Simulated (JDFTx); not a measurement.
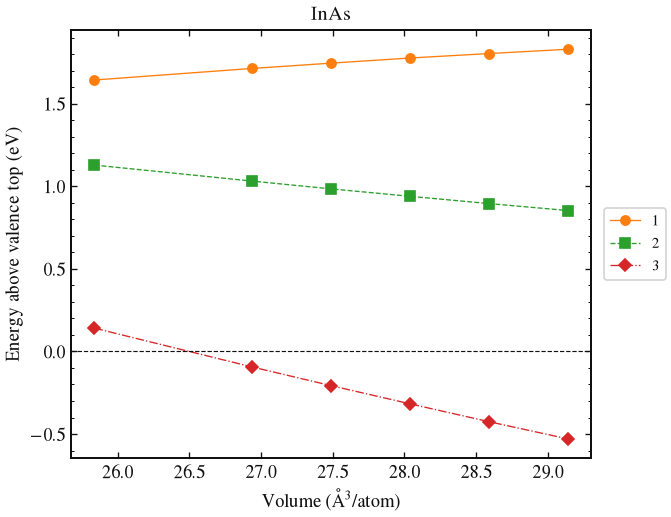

Lowest conduction level at each named k point, counted from the valence-band top at Γ. A negative value at Γ means that the s-like level, then filled, lies under the p-like triplet: the bands are inverted and there is no gap. The curves are numbered.

System: zincblende InAs, space group F-43m (No. 216), 2 atoms in the primitive cell. The cell is scaled uniformly. JDFTx; r2SCAN, SG15-PBE-1.2 with smoothed tails, no spin polarisation, no spin-orbit coupling, 6×6×6 k mesh, 1088 eV cutoff, Fermi-Dirac smearing of 0.05 eV.

Which curve belongs to which k point: L, X and Γ?

Answer. 1 is X; 2 is L; 3 is Γ. Γ falls by 0.67 eV, L falls by 0.28 eV and X rises by 0.19 eV.

Where does the gap at Γ close?

Answer. The gap at Γ closes near 26.50 Å³/atom, by interpolation; on the side of negative values the bands are inverted.

The potentials were made for another functional. Spin-orbit coupling is left out, which matters for In and As. LDA, GGA and most meta-GGA functionals understate gaps. Measured InAs has a positive gap at its own volume; this functional understates it.

Time and hardware: 6 timed runs behind this (r2SCAN equation of state; inputs of 2 atoms) took 4.6 to 13 min of wall time each (median 5.6 min), on one thread of Intel Xeon Platinum 8259CL (Skylake/Cascade Lake). Launch command: `jdftx -c 1 -i InAs.in -o InAs.out`. The hosts were shared with other jobs.
